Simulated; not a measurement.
System: HCl, space group I4mm (No. 107).

Starting cell:
```
H Cl
1.0
    -1.53935    1.53935    2.18487
     1.53935   -1.53935    2.18487
     1.53935    1.53935   -2.18487
H Cl
1 1
Direct
  0.68441 0.68441 0.00000
  0.98359 0.98359 0.00000
```

How it was computed, with an electronic-structure code: optical phonons of an insulator on the approach to the zone centre along x, y and z with the field of polar modes, imaginary frequencies are negative; plane waves with PAW datasets. Level: PBEsol, no spin polarisation.

wave cutoff 420 eV; k mesh 8×8×8; occupations fixed; pressure 22 GPa.

Predict the polar optical modes, transverse and longitudinal, for each direction of approach to the zone centre.

Imaginary modes appear, the softest at 168.2i cm⁻¹, so the structure is dynamically unstable. Along x the polar lines lie at 445.5, 2607.3 cm⁻¹; along y the polar lines lie at 445.5, 2607.3 cm⁻¹; along z the polar lines lie at 2688.4 cm⁻¹ (lines above 2 % of the strongest).

| at | frequency (cm⁻¹) | degeneracy | dipole strength ((D/Å)²/amu) |
| --- | --- | --- | --- |
| x | −168.2 | 1 | 9.07 |
| x | 445.5 | 1 | 9.07 |
| x | 2607.3 | 1 | 17.8 |
| y | −168.2 | 1 | 9.07 |
| y | 445.5 | 1 | 9.07 |
| y | 2607.3 | 1 | 17.8 |
| z | −168.2 | 2 | 18.1 |
| z | 2688.4 | 1 | 17.8 |

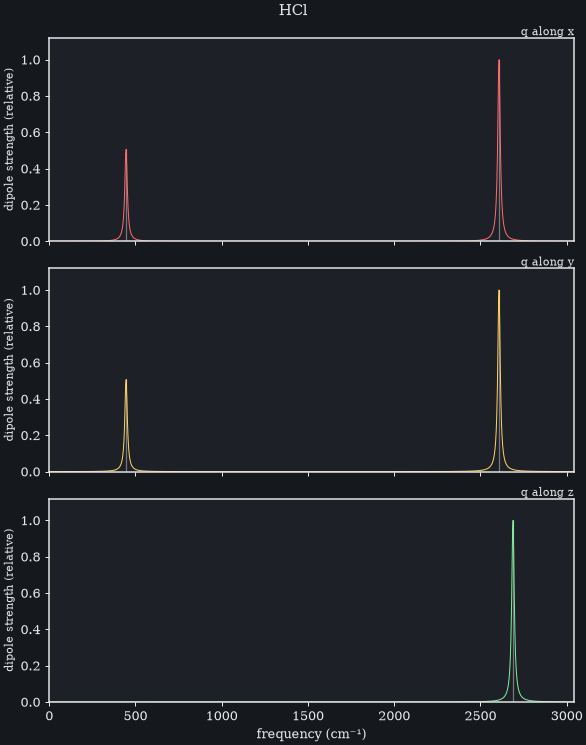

Lines are broadened by Lorentzians of 17 cm⁻¹ full width; each panel is scaled to its strongest line. Modes with imaginary frequency are left out of the spectrum.

Note: coarse k mesh.

Timing: the PBEsol phonon run behind this took 25 s of wall time on one thread (processor not recorded). The program was a development build.
